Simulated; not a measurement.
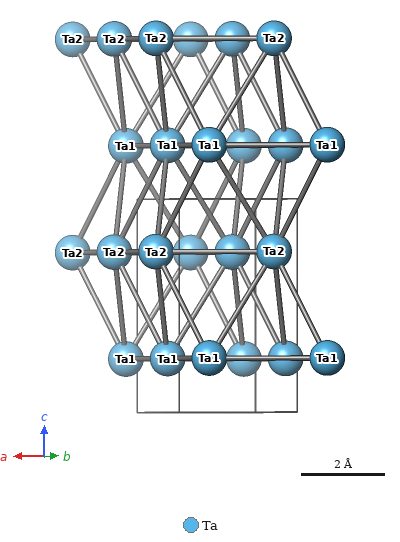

Fig. 1: The structure (ball-and-stick view of the cell of the calculation, repeated 2 × 3 × 2, seen at an oblique angle; atoms are numbered from 1 in the order of the input). An atom can appear more than once, as a periodic image. Near neighbours in the periodic cell (some may lie outside the picture): Ta has 12 Ta at 2.90 to 3.08 Å.

# What a change does: single-point calculation on Ta

System: Ta (2 atoms in the cell).
Method of run 1: Kohn-Sham DFT of a periodic cell, PBEsol0, built-in PAW, no spin polarisation.

The structure derives from a Materials Project entry. Text and figures count atoms from 1; the logs count them from 0 in places.

## Input file, run 1
```yaml
crystal:
  lattice:
    - [2.9003720726, 0.0, 0.0]
    - [-1.4501860363, 2.5117958953, 0.0]
    - [0.0, 0.0, 5.166274]
  atoms:
    - { symbol: Ta, position: [0.3333333333, 0.6666666667, 0.25] }
    - { symbol: Ta, position: [0.6666666667, 0.3333333333, 0.75] }
hamiltonian:
  xc: { exchange: pbesol, correlation: pbesol, exx: { coeff: 0.25 } }
  pseudopotentials: { kind: paw }
kpoints:
  mp_grid: { grid: [6, 6, 3] }
scf:
  occupations: { method: fermi_dirac, width: 0.05 }
output:
  forces: true
  stress: true
  eigenvalues: true
  write_density: true
  write_potential: true
  elf: true
  volumetric_format: npy
```

Hardware: 1 × NVIDIA H100 80GB HBM3, 2 threads of AMD EPYC (Zen 3), 144 GiB of memory available, shared host.

## Output, shortened to warnings, some set-up lines, iterations and results (run 1)
```
Warning: output.stress: scf.convergence.dr2_threshold = 1e-7 eV (the SCF's general default) is looser than the 2e-10 eV advised for a printed stress (1e-10 eV for each atom of the cell: 2). What an SCF threshold leaves in a stress goes as its square root, and in the free energy as the threshold itself, and one threshold admits the most on a small cell: of the crystals measured, under no hybrid …
Warning: output.stress: scf.exx.energy_threshold = 1e-6 eV is looser than the 2e-8 eV advised for a stress under a hybrid functional (1e-8 eV for each atom of the cell: 2). Every SCF of the exchange loop can meet its threshold on dr2 while the loop round them stops early: no threshold on dr2 bounds what that leaves in the stress. Set scf.exx.energy_threshold to 2e-8 eV or tighter. The threshold …
Basis set: ecut = 420 eV, 725 PW (Γ), exchange–correlation on 40×40×72 points (8 copies of the dense FFT grid, shifted against one another)
Symmetry: 24 space group operations
k-points: 14 of 108
Initial density: superposition of atomic densities (neutral atoms: chi_scale 0, normalization atom), corrected by the library's trained network
[...]
SCF iter   1: F=—  HF=-19612.371834 eV  |F-HF|=—  |Δ(HF+E_count)|=         —  Δρ=7.79e-3  dr2=1.24e-2  ethr=1.77e-3  ⟨swp⟩=5.1  Hψ=925  notcnv=0
SCF iter   2: F=—  HF=-19612.370315 eV  |F-HF|=—  |Δ(HF+E_count)|=   1.52e-3  Δρ=4.48e-3  dr2=4.33e-3  ethr=4.79e-5  ⟨swp⟩=2.6  Hψ=449  notcnv=0
SCF iter   3: F=—  HF=-19612.369079 eV  |F-HF|=—  |Δ(HF+E_count)|=   1.24e-3  Δρ=6.43e-4  dr2=1.56e-4  ethr=5.59e-7  ⟨swp⟩=3.3  Hψ=1078  notcnv=0
SCF iter   4: F=—  HF=-19612.369028 eV  |F-HF|=—  |Δ(HF+E_count)|=   5.18e-5  Δρ=1.76e-4  dr2=8.12e-6  ethr=5.59e-7  ⟨swp⟩=3.0  Hψ=580  notcnv=0
SCF iter   5: F=—  HF=-19612.369022 eV  |F-HF|=—  |Δ(HF+E_count)|=   5.37e-6  Δρ=2.96e-5  dr2=2.22e-7  ethr=3.12e-8  ⟨swp⟩=3.0  Hψ=613  notcnv=0
[... 18 lines ...]
SCF iter   6: F=—  HF=-19678.408202 eV  |F-HF|=—  |Δ(HF+E_count)|=   2.48e-8  Δρ=1.51e-6  dr2=3.47e-7  ethr=3.68e-11  ⟨swp⟩=3.2  Hψ=568  notcnv=0
SCF iter   7: F=—  HF=-19678.408203 eV  |F-HF|=—  |Δ(HF+E_count)|=   1.09e-6  Δρ=7.83e-6  dr2=8.34e-8  ethr=1.71e-12  ⟨swp⟩=5.6  Hψ=791  notcnv=0
SCF iter   8: F=—  HF=-19678.408204 eV  |F-HF|=—  |Δ(HF+E_count)|=   2.26e-7  Δρ=4.19e-6  dr2=1.86e-8  ethr=1.71e-12  ⟨swp⟩=5.1  Hψ=712  notcnv=0  defer=1
SCF iter   9: F=-19678.408204 eV  HF=-19678.408204 eV  |F-HF|=1.09e-11  |Δ(HF+E_count)|=   6.10e-8  Δρ=2.60e-7  dr2=5.19e-11  ethr=1.71e-12  ⟨swp⟩=4.9  Hψ=694  notcnv=0  …
SCF 4 converged in 9 iterations: F = -19678.408204 eV  dr2 = 5.19e-11
  Residual-converged pass: ⟨swp⟩=1.9  Hψ=268  notcnv=0  max |occ|·‖R‖ = 2.4e-6 eV (tolerance 2.4e-6 eV)  dr2=5.19e-11  dr2_onsite=6.53e-13  max |Δocc| = 1.3e-14
hybrid outer 3: dexx = +6.863e-5 eV, tail = 1.64e-8 eV, Δε = 9.50e-3 eV (about 1.23e-4 eV left of the loop's levels)
hybrid SCF converged: 3 outer / 17 inner (+7 warm-up), last move |dexx| = 6.86e-5 eV, tail = 1.64e-8 eV
Stability not checked: this state was not tested for a lower state beside it, because the functional holds exact exchange (a hybrid, or Hartree-Fock), whose exchange loop this test does not read (fock_operator; see scf.lower_state_search)
Free energy (F): -19678.408203 eV
Frozen-core exchange: fock
Harris-Foulkes:  -19678.408203 eV  (|F-HF|=1.09e-11)
Internal energy: -19678.401485 eV  (E = F + TS)
E sigma→0 (E₀):  -19678.404844 eV
Entropy (-TS):   -0.006718 eV (-3.359 meV/atom)
Fermi energy:    17.817940 eV
--- Per-component energies (eV) ---
  E_band       = -291.879992
  E_kinetic    = 725.871290
  E_local      = -1147.596224  (includes V_loc(G=0)·N_el)
  E_nonlocal   = 38.466837
  E_hartree    = 392.060796
  E_xc         = -333.885261
  E_vxc        = -313.167960  (∫ρ·V_xc dr)
  E_exx        = -81.724736  (= α·E_x^exact, valence–valence)
  E_paw        = -16625.775599  (= ΣΔE_a)
  E_vpaw       = -216.126365  (= ΣTr[D̂ρ^β])
  E_aug_tail   = 0.000297  (compensation charges beyond the density's cutoff)
  E_ewald      = -2639.413084
  E_core_change = -6.405802  (= ΣΔE_core)
  E_smearing   = -0.006718  (= −TS)
  E_closure    = -0.000000  (closes the sum)
  Σ components = -19678.408203   (vs F -19678.408203, Δ=-3.64e-12)
--- Forces (eV/Å), atoms counted from 1 ---
  atom   1  Ta    -0.00000000    -0.00000000     0.00000000
  atom   2  Ta     0.00000000     0.00000000     0.00000000
  max |Σ_I F_I| component: 4.63e-18 eV/Å
--- Stress (GPa, compression-positive) ---
       -8.523298      -0.000000       0.000000
        0.000000      -8.523298       0.000000
        0.000000       0.000000      -8.155860
  P = ⅓ Tr σ = -8.4008 GPa (-84.008 kbar)
```

For run 2 the input was changed thus:
```diff
-  xc: { exchange: pbesol, correlation: pbesol, exx: { coeff: 0.25 } }
+  xc: pbe0
-  write_density: true
-  write_potential: true
-  elf: true
-  volumetric_format: npy
```

How does run 2 compare with run 1?

The total energies belong to different methods, so their difference says nothing on which is more stable or more accurate. The pressure goes from −8.40 to −3.80 GPa. The number of SCF iterations is the same.

## Output, shortened to warnings, some set-up lines, iterations and results (run 2)
```
Warning: output.stress: scf.convergence.dr2_threshold = 1e-7 eV (the SCF's general default) is looser than the 2e-10 eV advised for a printed stress (1e-10 eV for each atom of the cell: 2). What an SCF threshold leaves in a stress goes as its square root, and in the free energy as the threshold itself, and one threshold admits the most on a small cell: of the crystals measured, under no hybrid …
Warning: output.stress: scf.exx.energy_threshold = 1e-6 eV is looser than the 2e-8 eV advised for a stress under a hybrid functional (1e-8 eV for each atom of the cell: 2). Every SCF of the exchange loop can meet its threshold on dr2 while the loop round them stops early: no threshold on dr2 bounds what that leaves in the stress. Set scf.exx.energy_threshold to 2e-8 eV or tighter. The threshold …
Basis set: ecut = 420 eV, 725 PW (Γ), exchange–correlation on 40×40×72 points (8 copies of the dense FFT grid, shifted against one another)
Symmetry: 24 space group operations
k-points: 14 of 108
Initial density: superposition of atomic densities (neutral atoms: chi_scale 0, normalization atom), corrected by the library's trained network
[...]
SCF iter   1: F=—  HF=-19863.935131 eV  |F-HF|=—  |Δ(HF+E_count)|=         —  Δρ=7.22e-3  dr2=1.03e-2  ethr=1.77e-3  ⟨swp⟩=5.1  Hψ=925  notcnv=0
SCF iter   2: F=—  HF=-19863.934758 eV  |F-HF|=—  |Δ(HF+E_count)|=   3.73e-4  Δρ=4.21e-3  dr2=3.70e-3  ethr=3.97e-5  ⟨swp⟩=2.8  Hψ=452  notcnv=0
SCF iter   3: F=—  HF=-19863.934024 eV  |F-HF|=—  |Δ(HF+E_count)|=   7.34e-4  Δρ=6.04e-4  dr2=1.29e-4  ethr=4.51e-7  ⟨swp⟩=3.4  Hψ=1050  notcnv=0
SCF iter   4: F=—  HF=-19863.933991 eV  |F-HF|=—  |Δ(HF+E_count)|=   3.28e-5  Δρ=1.73e-4  dr2=7.67e-6  ethr=4.51e-7  ⟨swp⟩=3.0  Hψ=575  notcnv=0
SCF iter   5: F=—  HF=-19863.933986 eV  |F-HF|=—  |Δ(HF+E_count)|=   4.92e-6  Δρ=2.87e-5  dr2=1.82e-7  ethr=2.95e-8  ⟨swp⟩=3.0  Hψ=608  notcnv=0
[... 18 lines ...]
SCF iter   6: F=—  HF=-19859.936748 eV  |F-HF|=—  |Δ(HF+E_count)|=   1.82e-8  Δρ=1.84e-6  dr2=4.10e-7  ethr=3.32e-11  ⟨swp⟩=3.0  Hψ=528  notcnv=0
SCF iter   7: F=—  HF=-19859.936749 eV  |F-HF|=—  |Δ(HF+E_count)|=   1.27e-6  Δρ=8.35e-6  dr2=1.02e-7  ethr=2.29e-12  ⟨swp⟩=5.5  Hψ=788  notcnv=0  defer=1
SCF iter   8: F=—  HF=-19859.936749 eV  |F-HF|=—  |Δ(HF+E_count)|=   2.74e-7  Δρ=4.50e-6  dr2=2.32e-8  ethr=2.29e-12  ⟨swp⟩=5.1  Hψ=713  notcnv=0  defer=1
SCF iter   9: F=-19859.936749 eV  HF=-19859.936749 eV  |F-HF|=1.82e-11  |Δ(HF+E_count)|=   7.77e-8  Δρ=3.30e-7  dr2=5.94e-11  ethr=2.29e-12  ⟨swp⟩=5.0  Hψ=696  notcnv=0  …
SCF 4 converged in 9 iterations: F = -19859.936749 eV  dr2 = 5.94e-11
  Residual-converged pass: ⟨swp⟩=1.9  Hψ=276  notcnv=0  max |occ|·‖R‖ = 2.2e-6 eV (tolerance 2.4e-6 eV)  dr2=5.94e-11  dr2_onsite=1.25e-12  max |Δocc| = 2.6e-14
hybrid outer 3: dexx = +7.554e-5 eV, tail = 1.76e-8 eV, Δε = 9.83e-3 eV (about 1.28e-4 eV left of the loop's levels)
hybrid SCF converged: 3 outer / 17 inner (+7 warm-up), last move |dexx| = 7.55e-5 eV, tail = 1.76e-8 eV
Stability not checked: this state was not tested for a lower state beside it, because the functional holds exact exchange (a hybrid, or Hartree-Fock), whose exchange loop this test does not read (fock_operator; see scf.lower_state_search)
Free energy (F): -19859.936749 eV
Frozen-core exchange: fock
Harris-Foulkes:  -19859.936749 eV  (|F-HF|=1.82e-11)
Internal energy: -19859.929887 eV  (E = F + TS)
E sigma→0 (E₀):  -19859.933318 eV
Entropy (-TS):   -0.006862 eV (-3.431 meV/atom)
Fermi energy:    17.939412 eV
--- Per-component energies (eV) ---
  E_band       = -288.692013
  E_kinetic    = 725.978050
  E_local      = -1141.763665  (includes V_loc(G=0)·N_el)
  E_nonlocal   = 33.127298
  E_hartree    = 391.835796
  E_xc         = -335.784724
  E_vxc        = -313.544378  (∫ρ·V_xc dr)
  E_exx        = -81.738509  (= α·E_x^exact, valence–valence)
  E_paw        = -16805.436301  (= ΣΔE_a)
  E_vpaw       = -212.684240  (= ΣTr[D̂ρ^β])
  E_aug_tail   = 0.000313  (compensation charges beyond the density's cutoff)
  E_ewald      = -2639.413084
  E_core_change = -6.735059  (= ΣΔE_core)
  E_smearing   = -0.006862  (= −TS)
  E_closure    = -0.000000  (closes the sum)
  Σ components = -19859.936749   (vs F -19859.936749, Δ=0.00e0)
--- Forces (eV/Å), atoms counted from 1 ---
  atom   1  Ta    -0.00000000    -0.00000000     0.00000000
  atom   2  Ta     0.00000000     0.00000000     0.00000000
  max |Σ_I F_I| component: 4.63e-18 eV/Å
--- Stress (GPa, compression-positive) ---
       -3.628722       0.000000       0.000000
       -0.000000      -3.628722       0.000000
        0.000000       0.000000      -4.130974
  P = ⅓ Tr σ = -3.7961 GPa (-37.961 kbar)
```

## The two runs side by side

| quantity | run 1 | run 2 |
| --- | --- | --- |
| outcome | converged | converged |
| free energy per atom (eV) | −9839.2041 | −9929.9684 |
| energy per atom, smearing taken to zero (eV) | −9839.2024 | −9929.9667 |
| gap on the mesh (eV) | 0.00 | 0.00 |
| pressure (GPa) | −8.40 | −3.80 |
| largest force (eV/Å) | 0.000 | 0.000 |
| SCF iterations | 24 | 24 |
| irreducible k-points | 14 | 14 |
| plane waves at Γ | 725 | 725 |
| wall time (shared host) | 10 s | 13 s |

For both runs: Warnings: the exchange loop's threshold is looser than advised for the stress; the SCF threshold is looser than advised for the printed stress. Spin–orbit coupling is left out, which matters for Ta. For run 1: The cell is under a tension of 8.4 GPa at this level, so it is not at its volume of zero pressure.
